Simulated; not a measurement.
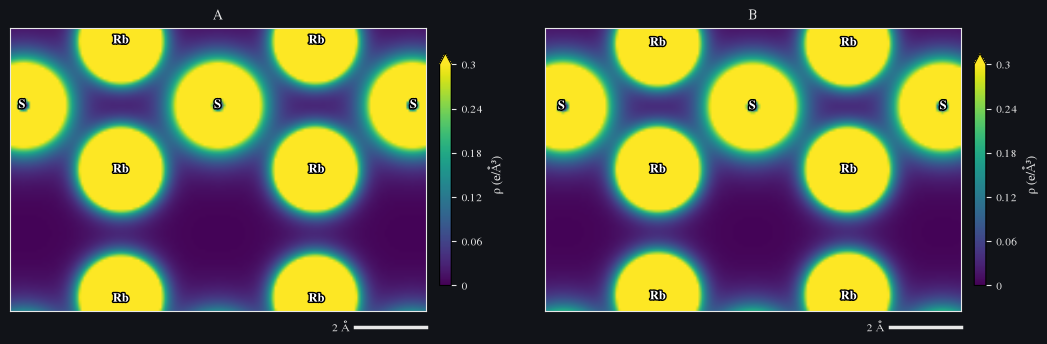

Rb$_{2}$S. The valence pseudo-density of two cells that differ in size and shape, on the (011̄) plane of each (indices in the axes of the calculation cell), at one length scale and on one colour scale; one has 34.3 and the other 36.7 Å³ an atom.

All numbers below come from an electronic-structure code, DFT PBEsol, scalar-relativistic, plane waves, PAW.

Question: Which is the denser cell? Describe the effect of the change.

Answer: Panel B is the smaller cell, by 7 % in volume. From the larger cell to the smaller, the shortest Rb–S contact goes from 3.30 to 3.22 Å, and the density at its midpoint from 0.11 to 0.12 e/Å³; the pressure goes from 0.4 to 2.0 GPa; the Kohn–Sham gap goes from 2.0 eV to 2.1 eV.

Timing: of two timed runs behind this (PBEsol single point), the shorter took 2.6 s of wall time and the longer 2.7 s, on one thread of Intel Xeon 6975P-C (Granite Rapids). Shared hosts; development build.
